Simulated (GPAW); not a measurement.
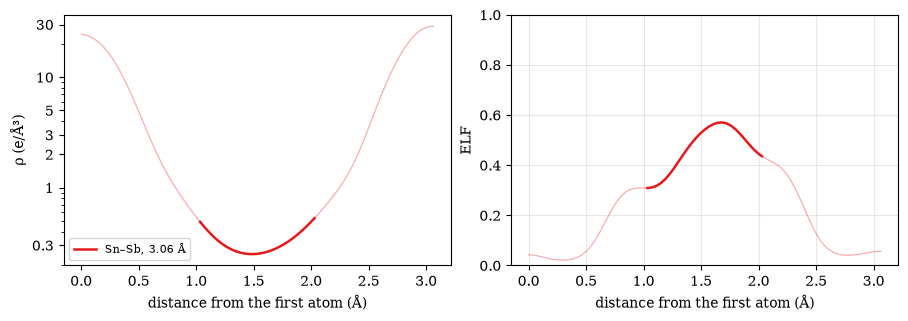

SnSb. Valence charge density (pseudo) and electron localisation function along straight lines between neighbouring atoms. Thin, pale parts lie inside the atomic spheres.

Space group R-3m.

Method: GPAW, GPAW Kohn-Sham DFT of a periodic cell, PBEsol, PAW data sets made by gpaw-setup for the functional.

The density is the valence pseudo-density of a PAW calculation; it isn't the true density close to the nuclei.

### What can be read from the curves?

Sn–Sb (3.06 Å): ρ at the midpoint is about 0.25 e/Å³; the ELF is about 0.55 at the midpoint.

Timing: the GPAW run behind this (2 atoms in its input) took 38 s on one thread of Intel Xeon Platinum 8375C (Ice Lake). The host was shared with other jobs, which can slow a run.
